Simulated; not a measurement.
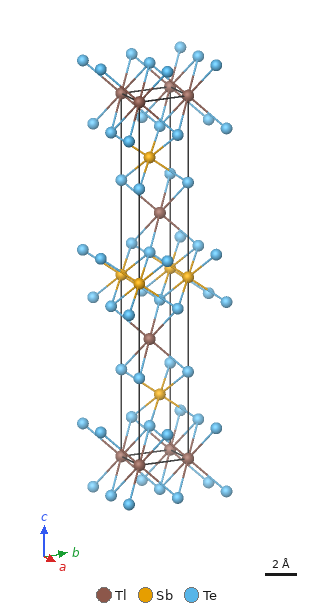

This is crystalline TlSbTe2 (built on the measured structure type) at its r2SCAN-relaxed geometry. A ball-and-stick model of the conventional cell (3 times the calculation's cell), seen slightly off an axis. Lengths and directions refer to the drawn axes.

Theory: DFT, PBE, plane waves, PAW. Settings: plane-wave cutoff 420 eV; k-point mesh 6 × 6 × 6; occupations fermi dirac; smearing width 0.02 eV; no spin polarisation.

Change: All lengths are scaled by +3.8 % (volume +11.9 %). The atoms were relaxed with r2SCAN under that strain, and this is a single point on that geometry.

> What does the calculation give for the changed structure?

Some distances before and after: Te–Tl 3.412 → 3.601 Å, Sb–Te 3.101 → 3.171 Å. The space group stays R-3m (No. 166). Energy change: +26.0 meV per atom. Pressure: 0.6 GPa before, −2.2 GPa after. The principal stresses (compression positive) are −2.0 GPa along c and −2.3 GPa across it. The largest forces, 0.017 eV/Å, act on 2 Te atoms of the calculation's cell.

Drawn alike, the variant:

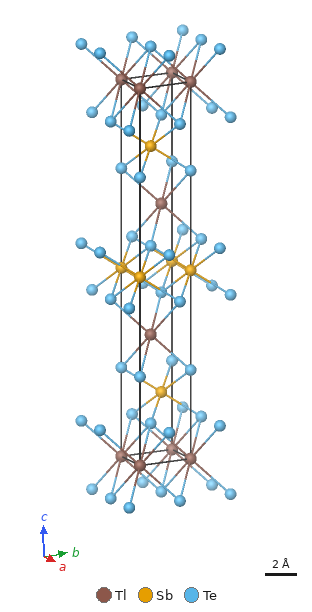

Of two timed runs behind this (PBE single point; inputs of 4 atoms), the shorter needed 3 s of wall time and the longer 3.6 s, on 4 threads of Arm Neoverse V1. Launch command: `dft run input.yaml --threads 4 --pin off --max-ram 4608MiB --backend cpu --events-out ev --progress --plain --runs-dir out`. The hosts were shared with other jobs. The program was a development build.
